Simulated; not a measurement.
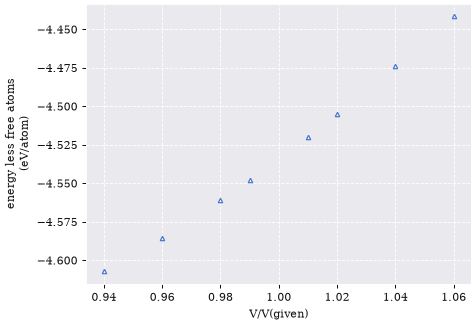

Plotted: energy less free atoms against V/V(given).

Calculation: periodic Kohn-Sham DFT of a crystal at fixed atoms, scaled to the stated factor times the given cell; pressure positive in compression, energy less spherical unpolarised free atoms. Level: LDA.

For which of these solids was it computed?
A. InP, Fm-3m (No. 225), 23.3 Å³/atom
B. Rh, Fm-3m (No. 225), 13.8 Å³/atom
C. SrCd, Pm-3m (No. 221), 32.1 Å³/atom

Answer. A, InP: energy less free atoms from −4.6069 eV/atom to −4.4416 eV/atom. The others give: Rh, energy less free atoms from −8.7221 eV/atom to −8.6101 eV/atom, V0 13.23 Å³/atom, B0 317 GPa; SrCd, energy less free atoms from −2.0565 eV/atom to −2.0212 eV/atom.

For InP, limits of the calculation: the volumes run don't bracket the minimum of the energy, so any equilibrium value is extrapolated.

For SrCd, limits of the calculation: the volumes run don't bracket the minimum of the energy, so any equilibrium value is extrapolated.

Cost: 19 timed runs behind this needed 7.8 to 46 s of wall time each (median 12 s), on one thread of Arm Neoverse N1 or Intel Xeon Platinum 8488C (Sapphire Rapids). The hosts were shared, and the program was a development build.
